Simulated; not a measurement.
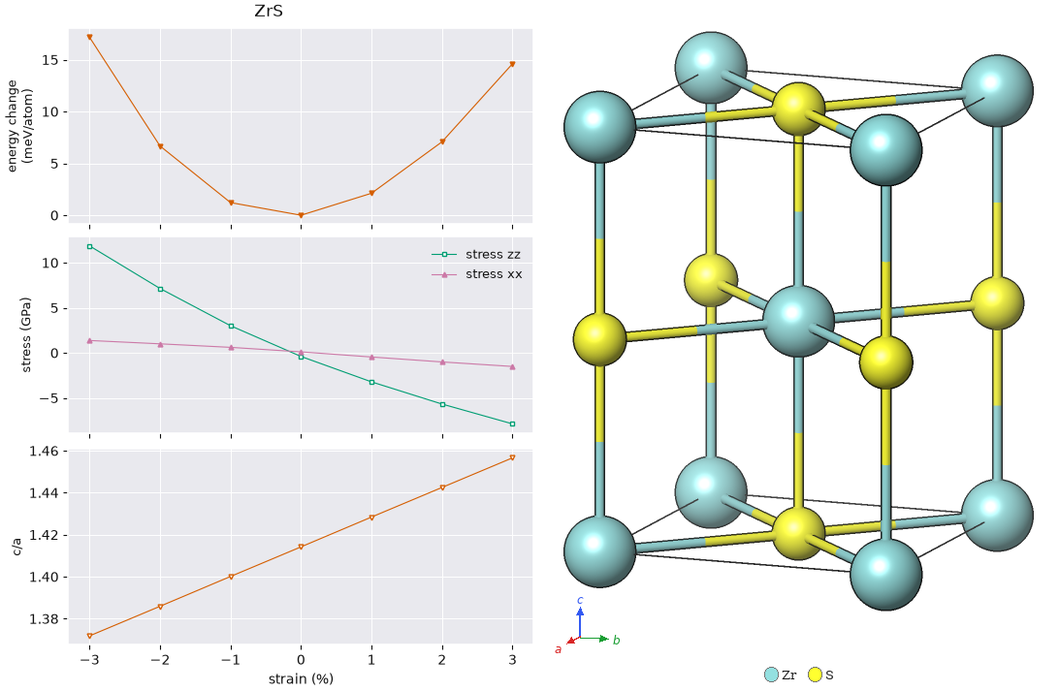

Figure. Energy change, stress zz, c/a and stress xx against strain for ZrS, space group Fm-3m (No. 225). The cell is drawn beside the plot.

The stress yy equals the stress xx.

The energy rises on both sides of the starting structure, which is therefore the lowest of these points. The energy change is 17.17 meV/atom at strain −3 % and 14.61 meV/atom at 3 %; the lowest computed point is at strain 0 % (0.00 meV/atom). The stress zz falls from 11.87 GPa at strain −3 % to −7.88 GPa at 3 %, and changes sign near 0 %. The c/a rises from 1.3718 at strain −3 % to 1.4566 at 3 %. The stress xx falls from 1.37 GPa at strain −3 % to −1.51 GPa at 3 %, and changes sign near 0 %.

Computed with an electronic-structure code: energy, stress and cell of a relaxed crystal along a series of strains, atoms and what the cell freedom names relaxed within the symmetry; stress is positive in compression; plane waves with PAW datasets, Γ-centred k mesh; energies extrapolated to zero smearing. Level: r2SCAN, no spin polarisation.

- wave cutoff: 500 eV
- k mesh: 14×14×10
- occupations: Gaussian
- smearing width: 0.1 eV
- strain kind: stretch along c with a and b held
- cell freedom: cell held, only c stretched

Cell as given: a = 3.695 Å, b = 3.695 Å, c = 5.225 Å, α = 90.00°, β = 90.00°, γ = 90.00°; 4 atoms.

Limits of the calculation: given cell holds a small stress on this mesh.

One of the inputs:
```
crystal:
  lattice:
    - [2.6124645028, 2.6124645028, 0.0]
    - [-2.6124645028, 2.6124645028, 0.0]
    - [0.0, 0.0, 5.2249290055]
  atoms:
    - { symbol: Zr, position: [0.0, 0.0, 0.0] }
    - { symbol: Zr, position: [0.5, 0.5, 0.5] }
    - { symbol: S, position: [0.5, 0.5, 0.0] }
    - { symbol: S, position: [0.0, 0.0, 0.5] }
basis:
  ecutwfc: 500
kpoints:
  mp_grid: { grid: [14, 14, 10] }
hamiltonian:
  xc: r2scan
scf:
  occupations: { method: gaussian, width: 0.1 }
output:
  forces: true
  stress: true
  eigenvalues: true
```

Command:
```bash
dft run input.yaml --threads 1 --pin off --max-ram 2560MiB --backend cpu --events-out ev --progress --plain --runs-dir out
```

Run times: 7 timed runs behind this (r2SCAN single point; inputs of 4 atoms) needed 23 to 28 s of wall time each (median 26 s), on one thread of Intel Xeon 6975P-C (Granite Rapids). The hosts were shared, and the program was a development build.
